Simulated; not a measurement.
The structure in question:

```cif
data_structure
_symmetry_space_group_name_H-M 'P 1'
_symmetry_Int_Tables_number 1
_cell_length_a 3.3500
_cell_length_b 3.3500
_cell_length_c 5.6842
_cell_angle_alpha 90.000
_cell_angle_beta 90.000
_cell_angle_gamma 120.000
_cell_volume 55.24
loop_
_atom_site_label
_atom_site_type_symbol
_atom_site_fract_x
_atom_site_fract_y
_atom_site_fract_z
_atom_site_occupancy
Ta1 Ta 0.00000 0.00000 0.00000 1
S1 S 0.33333 0.66667 0.25000 1
S2 S 0.66667 0.33333 0.75000 1
```

Question: Characterise the structure given above.

Answer: The material is TaS2. The symmetry is that of P-3m1 (No. 164), on a primitive hexagonal lattice. Type of structure: cadmium iodide (CdI₂, 1T) type. With Z = 1, the cell contains 1 Ta, 2 S. Each Ta has six S in an octahedral arrangement at 2.40 Å. Each S is bonded to three Ta in a trigonal pyramidal arrangement at 2.40 Å. Some metal-metal contacts may not be counted. The contacts within bonding distance build TaS2 layers parallel to (001).

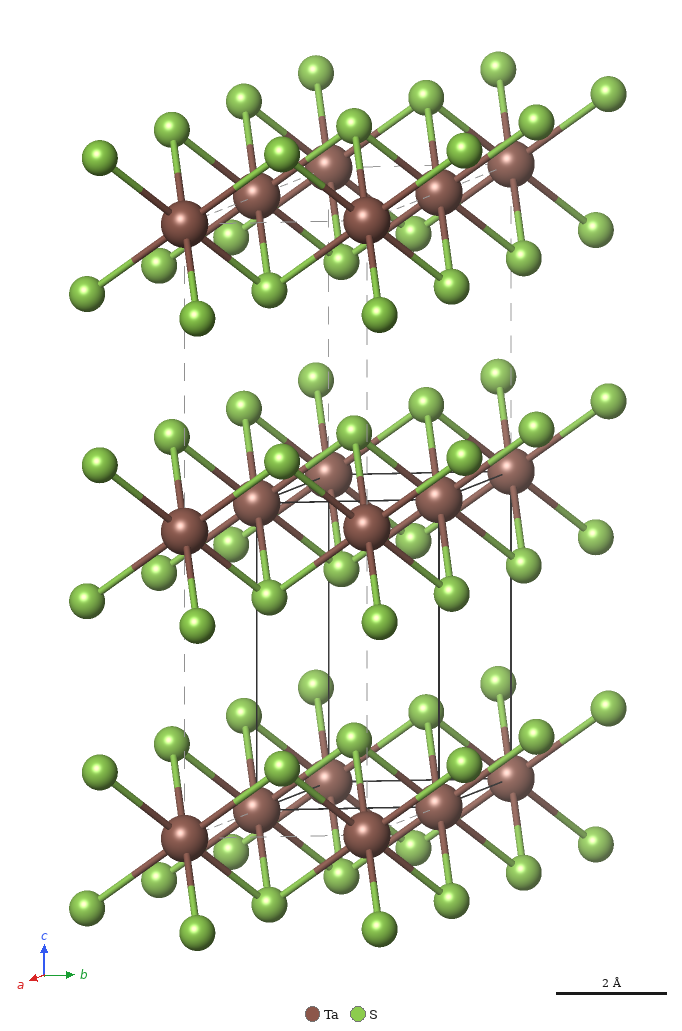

A ball-and-stick rendering, viewed slightly off an axis. The drawing covers 2×1×2 cells, and the solid lines enclose one conventional unit cell. Some atoms of the next cells are drawn as well.

Starting structure: a structure as deposited in the Crystallography Open Database. The cell was then strained or its atoms displaced on purpose. It was run through an electronic-structure code as a DFT input.

At this level of theory the cell isn't at rest (compressed, at 14 GPa and forces up to 2.0 eV/Å), so its distances can differ from those at equilibrium, the more so the softer the solid.

The run behind this (3 atoms in its input) took 2.4 s of wall time on one thread of Intel Xeon 6975P-C (Granite Rapids), with a peak memory of 0.42 GiB. The command was `dft run input.yaml --threads 1 --pin off --max-ram 6144MiB --backend cpu --events-out ev --progress --plain --runs-dir out`. The host was shared, so the time is rough. The program was a development build.
